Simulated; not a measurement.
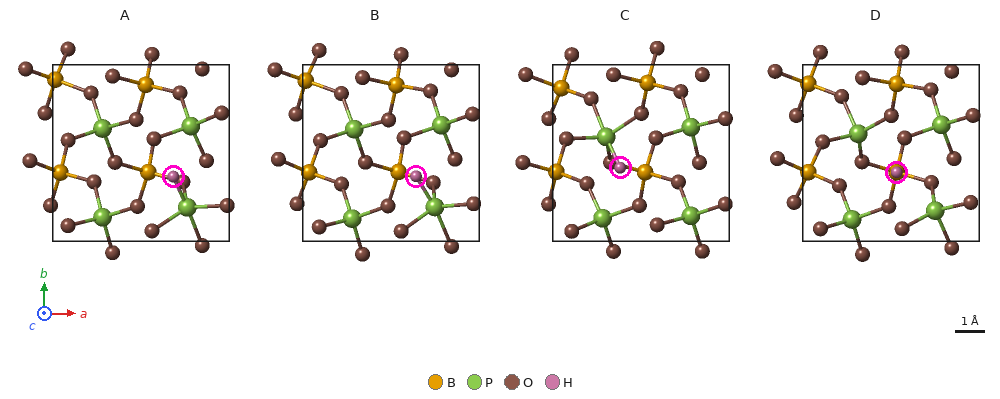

4 geometries from a converged minimum-energy path of a defect cell of composition B$_{4}$P$_{4}$HO$_{16}$ (cell charge −1) (25 atoms in the cell), shuffled. Style: ball-and-stick. Shown: the simulation cell (origin moved), along the c axis. The moving atom is ringed, with any periodic copies. Bonds to atoms that aren't drawn are left out.

Level of theory: DFT PBE, scalar-relativistic, plane waves, PAW. Run with plane-wave cutoff 420 eV; k-point mesh 2 × 2 × 2; Gaussian smearing 0.02 eV; 5 movable images; climbing image.

**One of them is the converged climbing image. Which?**

D. In order along the path, whose images run from 0 to 6: C (image 0, 0.00 eV), D (image 3, +2.58 eV), B (image 5, +0.20 eV), A (image 6, 0.00 eV). The H atom travels furthest, 1.92 Å from end to end, roughly along +a, on a path that bends up to 0.26 Å away from the straight line. At the highest image its nearest neighbour (O) is 2.03 Å away, against 1.41 Å at the start, and the surrounding atoms stand up to 0.21 Å off the mean of their end positions. Breaking: H–P (1.41 → 3.18 Å). Forming: H–P (3.18 → 1.41 Å).

Limits of the set-up: the periodic images lie only 6.3 Å apart, so the values are limited by the cell's size; the cell is charged, on a uniform background, and energies carry no finite-size correction.

Run time: the PBE path search behind this (25 atoms in its input) took 2 min (wall time) on 4 threads of Intel Xeon at 2.6 GHz (Ice Lake), with a peak memory of 1.1 GiB. Command: `dft run input.yaml --threads 4 --pin off --max-ram 8192MiB --backend cpu --events-out ev --progress --plain --runs-dir out`. The host was shared, and the program was a development build.
